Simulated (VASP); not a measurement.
**PdTe$_{2}$: ELF calculation**

PdTe$_{2}$ (P-3m1, 3 atoms in the cell), computed with Kohn-Sham DFT of a periodic cell, PBEsol, VASP PAW PBE potentials, recommended, no spin polarisation (VASP 6.6.1).

The structure derives from an entry of the Crystallography Open Database.

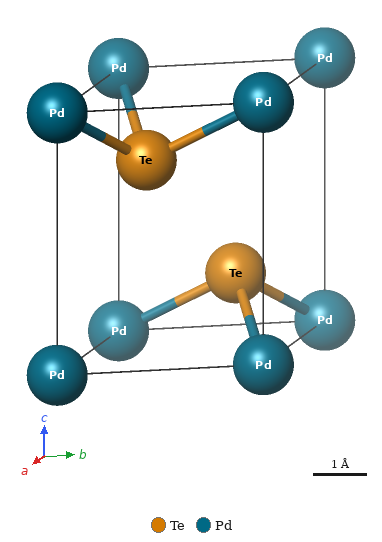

Figure 1. The structure (ball-and-stick view of the cell of the calculation, seen slightly off an axis).

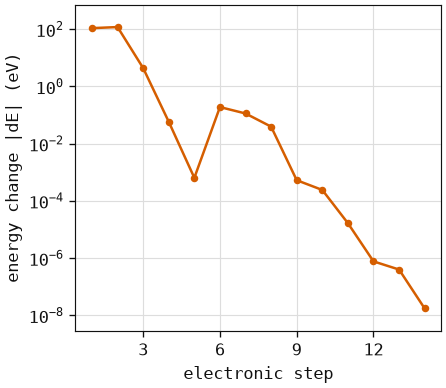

Figure 2. Convergence of the self-consistent field: energy change |dE| against the electronic step. It takes 14 electronic steps. The density is held fixed in the first few steps, and dE rises again when its update begins.

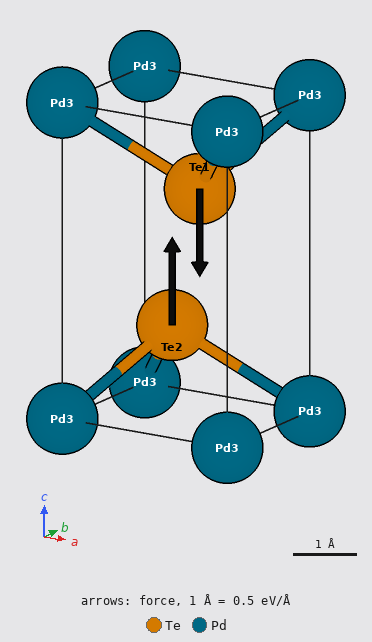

Figure 3. Forces on the atoms as black arrows (ball-and-stick view of the cell of the calculation, seen slightly off an axis; atoms are numbered from 1 in the order of the input). The largest act on Te1, Te2 (0.72 eV/Å). The geometry is not a stationary point of this energy.

These pictures come from the run below.

### INCAR
```
SYSTEM = Te2Pd
ALGO     = Fast           ! electronic algorithm
EDIFF    = 1E-6           ! SCF threshold, eV
ENCUT    = 520            ! plane-wave cutoff, eV
GGA      = PS             ! functional
ISIF     = 2              ! what is computed and relaxed
ISMEAR   = 0              ! smearing method
LASPH    = .TRUE.         ! aspherical terms in the spheres
LCHARG   = .TRUE.         ! write CHGCAR
LELF     = .TRUE.         ! ELF
LREAL    = .FALSE.        ! projectors in reciprocal space
LWAVE    = .FALSE.        ! write WAVECAR
NELM     = 100            ! most SCF steps
PREC     = Accurate       ! precision mode
SIGMA    = 0.02           ! smearing width, eV
```

### KPOINTS
```
k-points
0
G
  8 8 5
  0 0 0
```

### POSCAR
```
Te2Pd
1.0
    4.0365000000      0.0000000000      0.0000000000
   -2.0182500000      3.4957115424      0.0000000000
    0.0000000000      0.0000000000      5.1262000000
Te Pd
2 1
Direct
    0.6666666667      0.3333333333      0.7500000000
    0.3333333333      0.6666666667      0.2500000000
    0.0000000000      0.0000000000      0.0000000000
```

Command:
```bash
cat potpaw_PBE.64/Te/POTCAR potpaw_PBE.64/Pd/POTCAR > POTCAR
mpirun -np 1 vasp_std > vasp.out
```

### OSZICAR
```
N       E                     dE             d eps       ncg     rms          rms(c)
DAV:   1     0.109302080367E+03    0.10930E+03   -0.93009E+03  1200   0.125E+03
DAV:   2    -0.995419749951E+01   -0.11926E+03   -0.11675E+03  1529   0.230E+02
DAV:   3    -0.143519780767E+02   -0.43978E+01   -0.43808E+01  1445   0.465E+01
DAV:   4    -0.144104588483E+02   -0.58481E-01   -0.58473E-01  1695   0.561E+00
DAV:   5    -0.144111007392E+02   -0.64189E-03   -0.64188E-03  1529   0.482E-01    0.127E+01
RMM:   6    -0.142204684351E+02    0.19063E+00   -0.16142E+00  1200   0.961E+00    0.782E+00
RMM:   7    -0.141066314594E+02    0.11384E+00   -0.47343E-01  1200   0.501E+00    0.441E+00
RMM:   8    -0.140672048868E+02    0.39427E-01   -0.11919E-01  1216   0.289E+00    0.408E-01
RMM:   9    -0.140666753724E+02    0.52951E-03   -0.99432E-03  1317   0.689E-01    0.246E-01
RMM:  10    -0.140664336407E+02    0.24173E-03   -0.24501E-03  1308   0.431E-01    0.101E-01
RMM:  11    -0.140664169404E+02    0.16700E-04   -0.36867E-04  1356   0.164E-01    0.264E-02
RMM:  12    -0.140664177114E+02   -0.77098E-06   -0.75013E-05  1421   0.675E-02    0.112E-02
RMM:  13    -0.140664181110E+02   -0.39962E-06   -0.16802E-05  1295   0.292E-02    0.636E-03
RMM:  14    -0.140664180936E+02    0.17427E-07   -0.45433E-06  1045   0.155E-02
   1 F= -.14066418E+02 E0= -.14066153E+02  d E =-.530869E-03
```

### Parts of OUTCAR
```
SYSTEM = Te2Pd
   EDIFF = 1E-6
   ENCUT = 520
   GGA = PS
   ISIF = 2
   ISMEAR = 0
   LASPH = .TRUE.
   LREAL = .FALSE.
   NELM = 100
   PREC = Accurate

 ion  position               nearest neighbor table
   1  0.667  0.333  0.750-   3 2.66   3 2.66   3 2.66   2 3.46   2 3.46   2 3.46   2 3.46   2 3.46
                             2 3.46
   2  0.333  0.667  0.250-   3 2.66   3 2.66   3 2.66   1 3.46   1 3.46   1 3.46   1 3.46   1 3.46
                             1 3.46
   3  0.000  0.000  0.000-   1 2.66   2 2.66   1 2.66   2 2.66   1 2.66   2 2.66

  LATTYP: Found a hexagonal cell.
 ALAT       =     4.0365000000
 C/A-ratio  =     1.2699616004

  Lattice vectors:

 A1 = (   4.0365000000,   0.0000000000,   0.0000000000)
 A2 = (  -2.0182500000,   3.4957115424,   0.0000000000)
 A3 = (   0.0000000000,   0.0000000000,   5.1262000000)

Analysis of symmetry for initial positions (statically):
=====================================================================
 Subroutine PRICEL returns:
 Original cell was already a primitive cell.

 Routine SETGRP: Setting up the symmetry group for a
 hexagonal supercell.

 Subroutine GETGRP returns: Found 12 space group operations
 (whereof 12 operations were pure point group operations)
 out of a pool of 24 trial point group operations.

The static configuration has the point symmetry D_3d.

Analysis of symmetry for dynamics (positions and initial velocities):
=====================================================================
 Subroutine PRICEL returns:
 Original cell was already a primitive cell.

 Routine SETGRP: Setting up the symmetry group for a
 hexagonal supercell.

 Subroutine GETGRP returns: Found 12 space group operations
 (whereof 12 operations were pure point group operations)
 out of a pool of 24 trial point group operations.

The dynamic configuration has the point symmetry D_3d.

 Subroutine INISYM returns: Found 12 space group operations
 (whereof 12 operations are pure point group operations),
 and found     1 'primitive' translations

----------------------------------------------------------------------------------------

                                     Primitive cell

  volume of cell :      72.3329

  direct lattice vectors                    reciprocal lattice vectors
     4.036500000  0.000000000  0.000000000     0.247739378  0.143032397  0.000000000
    -2.018250000  3.495711542  0.000000000     0.000000000  0.286064793  0.000000000
     0.000000000  0.000000000  5.126200000     0.000000000  0.000000000  0.195076275

  length of vectors
     4.036500000  4.036500000  5.126200000     0.286064793  0.286064793  0.195076275

  position of ions in fractional coordinates (direct lattice)
     0.666666667  0.333333333  0.750000000
     0.333333333  0.666666667  0.250000000
     0.000000000  0.000000000  0.000000000

  ion indices of the primitive-cell ions
   primitive index   ion index
                 1           1
                 2           2
                 3           3

----------------------------------------------------------------------------------------

 KPOINTS: k-points

Automatic generation of k-mesh.
 Grid dimensions read from file:
 generate k-points for:    8    8    5

 Generating k-lattice:

  Cartesian coordinates                     Fractional coordinates (reciprocal lattice)
     0.030967422  0.017879050  0.000000000     0.125000000 -0.000000000  0.000000000
     0.000000000  0.035758099  0.000000000     0.000000000  0.125000000  0.000000000
     0.000000000  0.000000000  0.039015255     0.000000000  0.000000000  0.200000000

  Length of vectors
     0.035758099  0.035758099  0.039015255

  Shift w.r.t. Gamma in fractional coordinates (k-lattice)
     0.000000000  0.000000000  0.000000000

 Subroutine IBZKPT returns following result:
 ===========================================

 Found     40 irreducible k-points:

 Following reciprocal coordinates:
            Coordinates               Weight
  0.000000  0.000000  0.000000      1.000000
  0.125000 -0.000000  0.000000      6.000000
  0.250000 -0.000000  0.000000      6.000000
  0.375000  0.000000  0.000000      6.000000
  0.500000 -0.000000  0.000000      3.000000
  0.125000  0.125000  0.000000      6.000000
  0.250000  0.125000  0.000000     12.000000
  0.375000  0.125000  0.000000     12.000000
  0.250000  0.250000  0.000000      6.000000
  0.375000  0.250000  0.000000      6.000000
  0.000000  0.000000  0.200000      2.000000
  0.125000 -0.000000  0.200000      6.000000
  0.000000  0.125000  0.200000      6.000000
  0.250000 -0.000000  0.200000      6.000000
  0.000000  0.250000  0.200000      6.000000
  0.375000  0.000000  0.200000      6.000000
  0.000000  0.375000  0.200000      6.000000
  0.500000 -0.000000  0.200000      6.000000
  0.125000  0.125000  0.200000     12.000000
  0.250000  0.125000  0.200000     12.000000
 -0.125000  0.375000  0.200000     12.000000
  0.375000  0.125000  0.200000     12.000000
 -0.125000  0.500000  0.200000     12.000000
  0.250000  0.250000  0.200000     12.000000
 [... further k-points ...]
   k-points           NKPTS =     40   k-points in BZ     NKDIM =     40   number of bands    NBANDS=     15
   number of dos      NEDOS =    301   number of ions     NIONS =      3
   total plane-waves  NPLWV =  36000
   dimension x,y,z NGX =    30 NGY =   30 NGZ =   40
   dimension x,y,z NGXF=    60 NGYF=   60 NGZF=   80
   ions per type =               2   1
   NGX,Y,Z   is equivalent  to a cutoff of  12.36, 12.36, 12.97 a.u.
   NGXF,Y,Z  is equivalent  to a cutoff of  24.71, 24.71, 25.94 a.u.
 SYSTEM =  Te2Pd
   PREC   = accura    normal or accurate (medium, high low for compatibility)
   ISTART =      0    job   : 0-new  1-cont  2-samecut
   ICHARG =      2    charge: 1-file 2-atom 10-const
   ISPIN  =      1    spin polarized calculation?
   LNONCOLLINEAR =      F non collinear calculations
   LSORBIT =      F    spin-orbit coupling
   LASPH  =      T    aspherical Exc in radial PAW
   ENCUT  =  520.0 eV  38.22 Ry    6.18 a.u.   7.51  7.51  9.53*2*pi/ulx,y,z
   NELM   =    100;   NELMIN=  2; NELMDL= -5     # of ELM steps
   EDIFF  = 0.1E-05   stopping-criterion for ELM
   LREAL  =      F    real-space projection
   EDIFFG = 0.1E-04   stopping-criterion for IOM
   NSW    =      0    number of steps for IOM
   IBRION =     -1    ionic relax: 0-MD 1-quasi-New 2-CG
   NFREE  =      0    steps in history (QN), initial steepest desc. (CG)
   ISIF   =      2    stress and relaxation
   ISYM   =      2    0-nonsym 1-usesym 2-fastsym
   POTIM  = 0.5000    time-step for ionic-motion
   TEBEG  =    0.0;   TEEND  =   0.0 temperature during run
   PSTRESS=    0.0 pullay stress
   NELECT =      22.0000    total number of electrons
   NUPDOWN=      -1.0000    fix difference up-down
   EMIN   =  10.00;   EMAX   =-10.00  energy-range for DOS
   EFERMI =   0.00;   METHOD = LEGACY
   ISMEAR =     0;   SIGMA  =   0.02  broadening in eV -4-tet -1-fermi 0-gaus
   EFERMI_NEDOS =   21; number of points for ismear=-14 and -15
   IALGO  =     68    algorithm
   IMIX   =      4    mixing-type and parameters
     AMIX     =   0.40;   BMIX     =  1.00
     AMIX_MAG =   1.60;   BMIX_MAG =  1.00
  volume/ion in A,a.u.               =      24.11       162.71
  Fermi-wavevector in a.u.,A,eV,Ry     =   1.100957  2.080507 16.491708  1.212106
  Thomas-Fermi vector in A             =   2.237377
   LORBIT       =      0    0 simple, 1 ext, 2 COOP (PROOUT), +10 PAW based schemes
   GGA     = PS    functional components
   LHFCALC =     F    Hartree Fock is set to
   AEXX    =    0.0000 exact exchange contribution
   IVDW    =     0    specifies the selected vdW correction
   LEPSILON=     F    determine dielectric tensor
   LRPA    =     F    only Hartree local field effects (RPA)
 non-spin polarized calculation
 RMM-DIIS sequential band-by-band and
 Gauss-broadening in eV      SIGMA  =   0.02
  energy-cutoff  :      520.00
  volume of cell :       72.33
 maximum number of plane-waves:      1971
 NGX is ok and might be reduce to    30
   NGX = 15   NGY = 15   NGZ = 19

 number of electron      22.0000004 magnetization

 Free energy of the ion-electron system (eV)
  ---------------------------------------------------
  ext. energy  EPLUGINS =         0.00000000
  ---------------------------------------------------
  free energy    TOTEN  =       -14.06641809 eV

  energy without entropy =      -14.06588722  energy(sigma->0) =      -14.06615266

 E-fermi :   8.3434     XC(G=0): -10.6498     alpha+bet :-13.3157

 val. band max:        8.3297808598   @ k =   0.2500   0.2500   0.0000
 cond. band min:       8.3495376418   @ k =  -0.1250   0.3750   0.2000
 fundamental gap:      0.0197567819
 Fermi energy:         8.3433571644

 k-point     1 :       0.0000    0.0000    0.0000
  band No.  band energies     occupation
      1      -5.4215      2.00000
      2      -1.9930      2.00000
      3       2.0497      2.00000
      4       2.8351      2.00000
      5       2.8351      2.00000
      6       4.6448      2.00000
      7       4.6448      2.00000
      8       5.9265      2.00000
      9       8.1162      2.00000
     10       8.1162      2.00000
     11       9.1724      0.00000
     12       9.1724      0.00000
     13      10.0762      0.00000
     14      11.2433      0.00000
     15      13.4692      0.00000

 k-point     2 :       0.1250   -0.0000    0.0000
  band No.  band energies     occupation
      1      -5.2629      2.00000
      2      -2.0863      2.00000
      3       2.2320      2.00000
      4       2.9211      2.00000
      5       2.9537      2.00000
      6       4.5358      2.00000
      7       4.5842      2.00000
      8       5.8185      2.00000
      9       6.9946      2.00000
     10       7.5018      2.00000
     11       8.6795      0.00000
     12       9.6526      0.00000
     13      10.0522      0.00000
     14      12.1712      0.00000
     15      13.8118      0.00000

 k-point     3 :       0.2500   -0.0000    0.0000
  band No.  band energies     occupation
      1      -4.8130      2.00000
      2      -2.3450      2.00000
      3       2.7302      2.00000
      4       3.1513      2.00000
      5       3.2214      2.00000
      6       4.0772      2.00000
      7       4.4757      2.00000
      8       5.3385      2.00000
      9       6.0132      2.00000
     10       6.5545      2.00000
     11       7.5948      2.00000
     12       9.6598      0.00000
     13      10.2294      0.00000
     14      12.2938      0.00000
     15      14.6724      0.00000

 k-point     4 :       0.3750    0.0000    0.0000
  band No.  band energies     occupation
      1      -4.1677      2.00000
      2      -2.7421      2.00000
      3       2.6996      2.00000
      4       3.4088      2.00000
      5       3.4720      2.00000
      6       4.1045      2.00000
      7       4.5165      2.00000
      8       5.1465      2.00000
      9       5.5696      2.00000
     10       5.6668      2.00000
     11       6.4746      2.00000
     12       8.8551      0.00000
     13      10.5881      0.00000
     14      12.0445      0.00000
     15      14.4259      0.00000

 k-point     5 :       0.5000   -0.0000    0.0000
  band No.  band energies     occupation
      1      -3.6652      2.00000
      2      -3.1211      2.00000
      3       2.2956      2.00000
      4       3.5096      2.00000
      5       3.7979      2.00000
      6       4.8104      2.00000
      7       4.8228      2.00000
      8       4.9241      2.00000
      9       5.0497      2.00000
     10       5.3120      2.00000
     11       5.8118      2.00000
     12       8.4525      0.00000
     13      10.7071      0.00000
     14      11.9860      0.00000
     15      14.1010      0.00000

 [... the levels of 18 k-points are left out ...]

 k-point    24 :       0.2500    0.2500    0.2000
  band No.  band energies     occupation
      1      -3.7448      2.00000
      2      -2.9241      2.00000
      3       2.7206      2.00000
      4       2.7897      2.00000
      5       3.3631      2.00000
      6       4.0681      2.00000
      7       4.3137      2.00000
      8       4.8905      2.00000
      9       5.3609      2.00000
     10       6.3471      2.00000
     11       6.7259      2.00000
     12       8.5054      0.00000
     13       9.7089      0.00000
     14      13.3664      0.00000
     15      14.3288      0.00000

 [... further k-points ...]

------------------------ aborting loop because EDIFF is reached ----------------------------------------

  FORCE on cell =-STRESS in cart. coord.  units (eV):
  Direction    XX          YY          ZZ          XY          YZ          ZX
  --------------------------------------------------------------------------------------
  -------------------------------------------------------------------------------------
  Total        1.1820408      1.1820408      0.9189086      0.0000000      0.0000000      0.0000000
  in kB       26.1822498     26.1822498     20.3538621      0.0000000      0.0000000      0.0000000
  external PRESSURE =      24.2394539 kB  Pullay stress =       0.0000000 kB

 VOLUME and BASIS-vectors are now :
 -----------------------------------------------------------------------------
  energy-cutoff  :      520.00
  volume of cell :       72.33
      direct lattice vectors                 reciprocal lattice vectors
     4.036500000  0.000000000  0.000000000     0.247739378  0.143032397  0.000000000
    -2.018250000  3.495711542  0.000000000     0.000000000  0.286064793  0.000000000
     0.000000000  0.000000000  5.126200000     0.000000000  0.000000000  0.195076275

 POSITION                                       TOTAL-FORCE (eV/Angst)
 -----------------------------------------------------------------------------------
      2.01825      1.16524      3.84465         0.000000     -0.000000     -0.719249
     -0.00000      2.33047      1.28155        -0.000000      0.000000      0.719249
      0.00000      0.00000      0.00000         0.000000      0.000000      0.000000
 -----------------------------------------------------------------------------------
    total drift:                                0.000000      0.000000     -0.000000

  FREE ENERGIE OF THE ION-ELECTRON SYSTEM (eV)
  ---------------------------------------------------
  free  energy   TOTEN  =       -14.0664180936 eV

  energy  without entropy=      -14.0658872247  energy(sigma->0) =      -14.06615266
```

### CONTCAR
```
Te2Pd
   1.00000000000000
     4.0365000000000002    0.0000000000000000    0.0000000000000000
    -2.0182500000000001    3.4957115424000000    0.0000000000000000
     0.0000000000000000    0.0000000000000000    5.1261999999999999
  Te              Pd
     2     1
Direct
     0.6666666667000030    0.3333333332999970    0.7500000000000000
     0.3333333332999970    0.6666666667000030    0.2500000000000000
     0.0000000000000000    0.0000000000000000    0.0000000000000000

  0.00000000E+00  0.00000000E+00  0.00000000E+00
  0.00000000E+00  0.00000000E+00  0.00000000E+00
  0.00000000E+00  0.00000000E+00  0.00000000E+00
```

### Summary

```json
{"quantity": "outcome", "value": "converged"}
{"quantity": "space group (tolerance 0.01 Å)", "value": "P-3m1 (164)"}
{"quantity": "electrons treated", "value": "22"}
{"quantity": "free energy", "value": "−14.0664 eV"}
{"quantity": "Fermi energy of the self-consistent step", "value": "8.343 eV"}
{"quantity": "gap on the k-point mesh", "value": "none (metallic)"}
{"quantity": "pressure", "value": "2.42 GPa"}
{"quantity": "largest force (length of the vector)", "value": "0.719 eV/Å"}
{"quantity": "hardware", "value": "1 thread of Intel Xeon (Granite Rapids), 64 GiB of memory available, shared host"}
{"quantity": "wall time", "value": "26 s"}
{"quantity": "peak memory", "value": "0.2 GiB"}
```
